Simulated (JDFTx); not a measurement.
**Cu: 7 runs along one coordinate**

System: Cu (P6₃/mmc, 2 atoms in the cell).
Method: Kohn-Sham DFT of a periodic cell, PBE, PseudoDojo-SR-PBE-0.5-standard, no spin polarisation (JDFTx 1.7.0 (patched build)).

The 7 runs differ only in the geometry, by an even scaling of the cell at fixed fractional positions. The structure derives from a Materials Project entry.

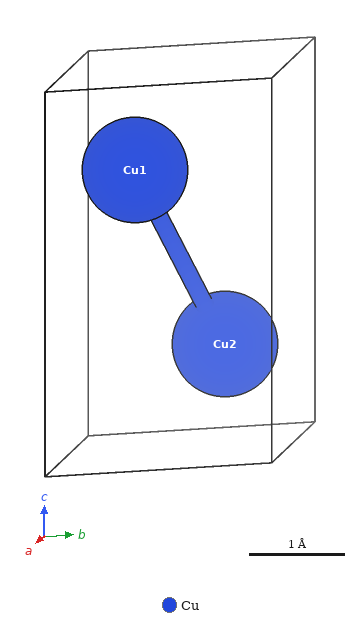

Figure 1. The structure of run 4 (ball-and-stick view of the cell of the calculation, seen slightly off an axis; atoms are numbered from 1 in the order of the input).

### Input of run 4
```
lattice \
    4.7887486792    -2.3943743396     0.0000000000 \
    0.0000000000     4.1471780086     0.0000000000 \
    0.0000000000     0.0000000000     7.7716328581
coords-type Lattice
ion Cu     0.6666666667     0.3333333333     0.7500000000 1
ion Cu     0.3333333333     0.6666666667     0.2500000000 1

ion-species pseudo/Cu.upf
elec-cutoff 46 368
elec-ex-corr gga-PBE
kpoint-folding 12 12 7
elec-smearing Fermi 0.0018374661
elec-n-bands 26
electronic-SCF nIterations 100 energyDiffThreshold 1e-09
electronic-minimize nIterations 30 energyDiffThreshold 1e-7
forces-output-coords Cartesian

dump-name run.$VAR
dump End Ecomponents EigStats BandEigs Kpoints Forces Stress ElecDensity Dtot KEdensity
```

Command:
```bash
jdftx -c 1 -i Cu.in -o Cu.out
```

Lattice vectors (Å) and fractional positions of run 4:
```
   2.534097    0.000000    0.000000
  -1.267048    2.194592    0.000000
   0.000000    0.000000    4.112571
Cu  0.666667  0.333333  0.750000
Cu  0.333333  0.666667  0.250000
```

Run 5 differs from it as follows:
```diff
-    4.7887486792    -2.3943743396     0.0000000000 \
-    0.0000000000     4.1471780086     0.0000000000 \
-    0.0000000000     0.0000000000     7.7716328581
+    4.8204631708    -2.4102315854     0.0000000000 \
+    0.0000000000     4.1746435640     0.0000000000 \
+    0.0000000000     0.0000000000     7.8231021253
```

### Results, with one run withheld

| run | volume per atom (Å³) | free energy per atom, from the lowest run given (meV) | pressure (GPa) |
| --- | --- | --- | --- |
| 1 | 10.749 | 67.42 | 19.83 |
| 2 | 10.978 | 42.50 | 15.09 |
| 3 | 11.207 | 23.96 | 10.89 |
| 4 | 11.436 | 11.09 | 7.14 |
| 5 | 11.664 | ? | ? |
| 6 | 11.893 | 0.00 | 0.81 |
| 7 | 12.122 | 0.72 | −1.85 |

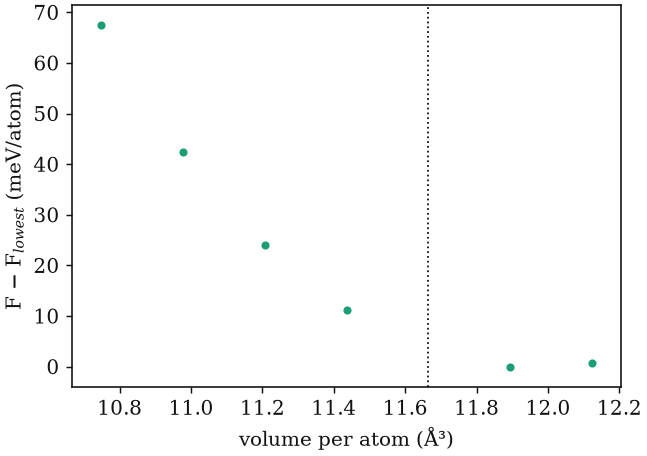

Figure 2. Free energy per atom of the runs given; the dotted line marks run 5.

What should run 5 give?

A cubic polynomial in V^(−2/3) (the Birch–Murnaghan form), fitted to the 6 runs given, misses them by under 0.01 meV per atom. With x = V^(−2/3) − 0.19765 Å⁻², it reads F = 13.731 + 4331.8 x + 3.4235e+05 x² + 8.1848e+05 x³ (meV per atom). At run 5 it gives 3.31 meV per atom, and the run itself gives 3.29. The slope of the fit gives a pressure −dF/dV of 3.84 GPa there, and the run prints 3.79 GPa. The fit has its minimum at 11.964 Å³ per atom, where V d²F/dV² gives 142 GPa. Cell shape and fractional positions are held, so this is the stiffness under even scaling; the relaxed bulk modulus wasn't computed.

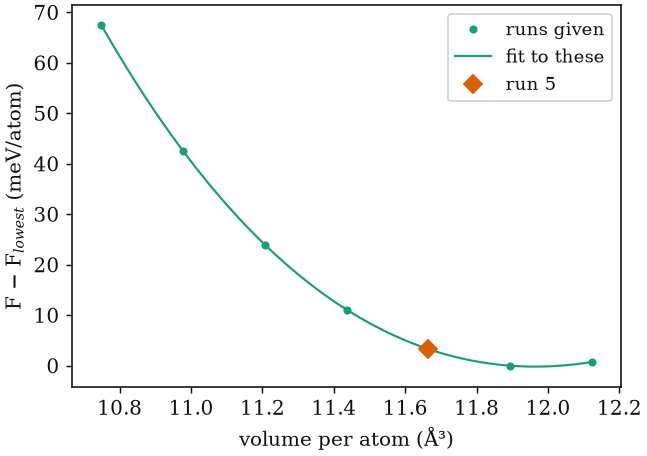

Figure 3. The fit and the withheld run.

### Some lines of the output (run 5)
```
[...]
unit cell volume = 157.43
     Etot =     -371.0317208936320412
        F =     -371.0320256683352227
	HOMO-LUMO gap: +0.001501
	Optical gap  : +0.030778 at state 55 ( [ +0.166667 +0.250000 +0.428571 ] spin 0 )
```

Time and hardware: 7 timed runs behind this (PBE equation of state; inputs of 2 atoms) took 71 to 82 s of wall time each (median 79 s), on one thread of Intel Xeon Platinum 8488C (Sapphire Rapids). The hosts were shared with other jobs.
